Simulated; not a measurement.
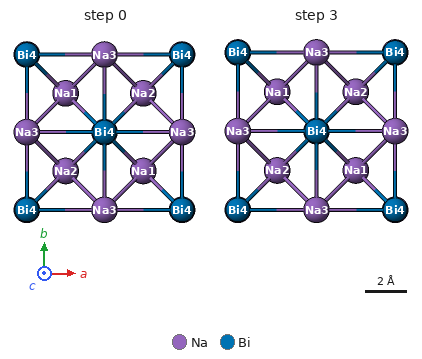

The structure of a crystal of Na3Bi (set up in Fm-3m) before (left) and after (right) a relaxation, at one scale.

A ball-and-stick model of the conventional cell (4 times the calculation's cell), seen along the c axis. Lengths and directions refer to the drawn axes.

Computed with DFT PBE, scalar-relativistic, plane waves, PAW.

The input:
```yaml
crystal:
  lattice:
    - [0.0, 3.795255, 3.795255]
    - [3.795255, 0.0, 3.795255]
    - [3.795255, 3.795255, 0.0]
  atoms:
    - { symbol: Na, position: [0.25, 0.25, 0.25] }
    - { symbol: Na, position: [0.75, 0.75, 0.75] }
    - { symbol: Na, position: [0.5, 0.5, 0.5] }
    - { symbol: Bi, position: [0.0, 0.0, 0.0] }
basis:
  ecutwfc: 420
kpoints:
  mp_grid: { grid: [10, 10, 10] }
hamiltonian:
  xc: pbe
scf:
  occupations: { method: gaussian, width: 0.1 }
output:
  forces: true
  stress: true
  eigenvalues: true
relax:
  adjacent_minimum: "off"
  f_tol: 0.005
  max_steps: 80
  cell: { stress_tol: 0.05 }
```

Launched with:
```bash
dft run input.yaml --threads 1 --pin off --max-ram 2560MiB --backend cpu --events-out ev --progress --plain --runs-dir out
```

Question: What changed between the two?

Answer: The energy falls by 2.9 meV per atom in 2 accepted moves (3 points after the start). All forces vanish by symmetry, so only the cell relaxes. Pressure: 0.85 GPa at the start and 0.02 GPa at the end. At 1 point the geometry stayed and the basis and grid were re-selected for the new cell (energy shift of 0.1 meV per atom at most each time). No atom moves by more than 0.005 Å relative to the cell. The volume changes by +4.1 %, with a = b = c 7.591 → 7.692 Å (+1.3 %). Among the contacts that change: Na3–Bi4 3.795 → 3.846 Å, Na1–Bi4 3.287 → 3.331 Å, Na1–Na3 3.287 → 3.331 Å. The space group stays Fm-3m (No. 225). Cost: 13 s on 1 thread of Intel(R) Xeon(R) 6975P-C (Granite Rapids), on a shared host, peak memory 0.48 GiB.
